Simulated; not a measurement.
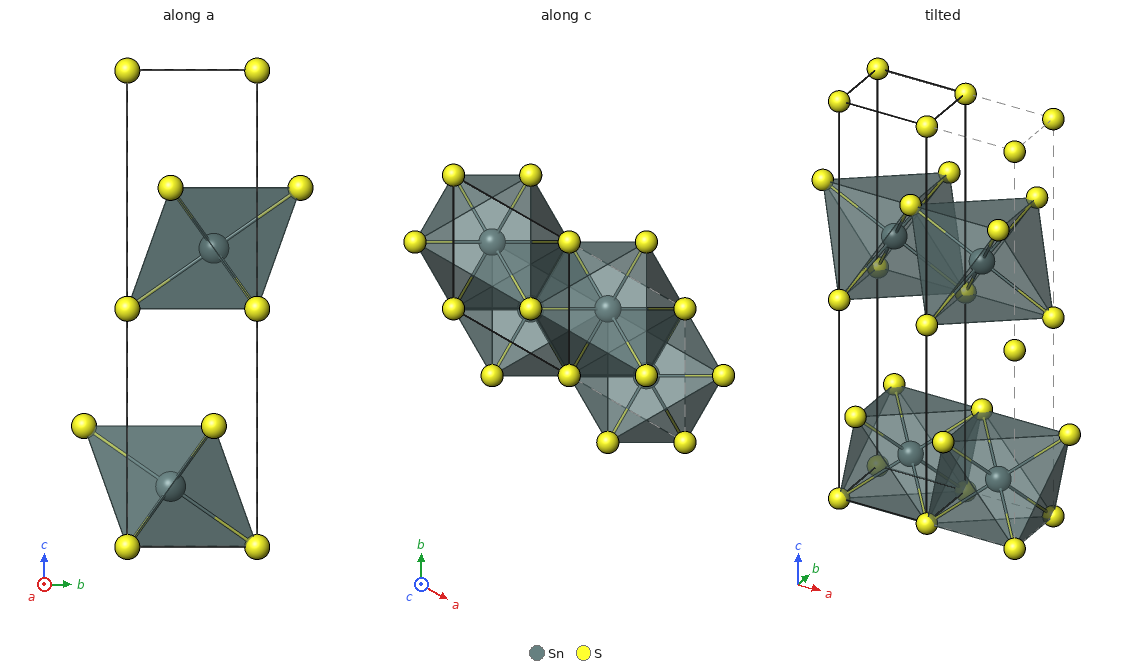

The structure above is drawn in polyhedral style and viewed along the a axis, along the c axis and slightly off an axis. A 2×1×1 array of cells is drawn; the conventional unit cell has the solid edges. A few atoms beyond the faces are included.

In words:

- The solid is SnS2.
- It belongs to space group P6_3mc (No. 186) and has a primitive hexagonal lattice.
- Content of the cell: 2 Sn, 4 S (Z = 2).
- The polyhedra are SnS6 octahedra; they share edges.
- Sn is surrounded by six S in an octahedral arrangement. S bonds to three Sn in a trigonal pyramidal arrangement.
- The contacts within bonding distance build SnS2 layers parallel to (001).

The structure was taken from a structure listed in the Materials Project. Earlier steps of the study may have refined or changed the cell and positions. It was the input of a calculation with the program.

Timing: a run of the calculation behind this (6 atoms in its input) took 11 s of wall time on 4 threads of Arm Neoverse V2, with a peak memory of 0.51 GiB. The host was shared with other jobs. The program was a development build.
